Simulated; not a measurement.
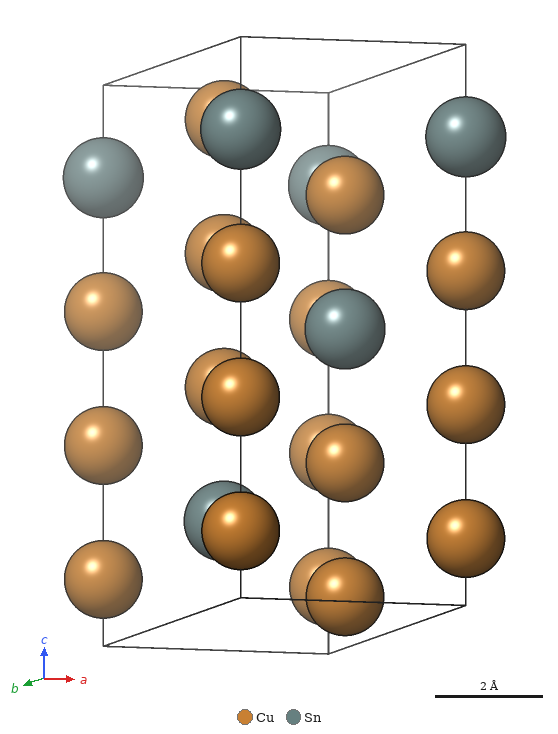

View from a general direction, drawn as a spheres-only model. One conventional unit cell is framed, with atoms on its boundary repeated.

Cu₃Sn, space group P3m1 (No. 156), a = 4.28 Å, b = 4.28 Å, c = 10.98 Å, α = 90.00°, β = 90.00°, γ = 120.00°.

Computational set-up: DFT PBEsol, scalar-relativistic, plane waves, PAW, a cutoff energy of 420 eV, k-points about 0.13 Å⁻¹ apart, Gaussian smearing of 0.15 eV, no spin polarisation.

Question: Is it conducting or gapped at this level?

Answer: No gap: in this calculation bands cross the Fermi level.

Question: What pressure does the calculation give for this cell?

Answer: The computed pressure is -3.0 GPa (stretched: it would shrink).

Origin of the cell: a structure listed in the Materials Project. The crystal was then opened or pressed together across a cut. It was run through an electronic-structure code as a DFT input.

Cost: the PBEsol single point behind this (12 atoms in its input) took 58 s of wall time on 2 threads of Intel Xeon 6975P-C (Granite Rapids), with a peak memory of 1.6 GiB. The host was shared with other jobs. The program was a development build.
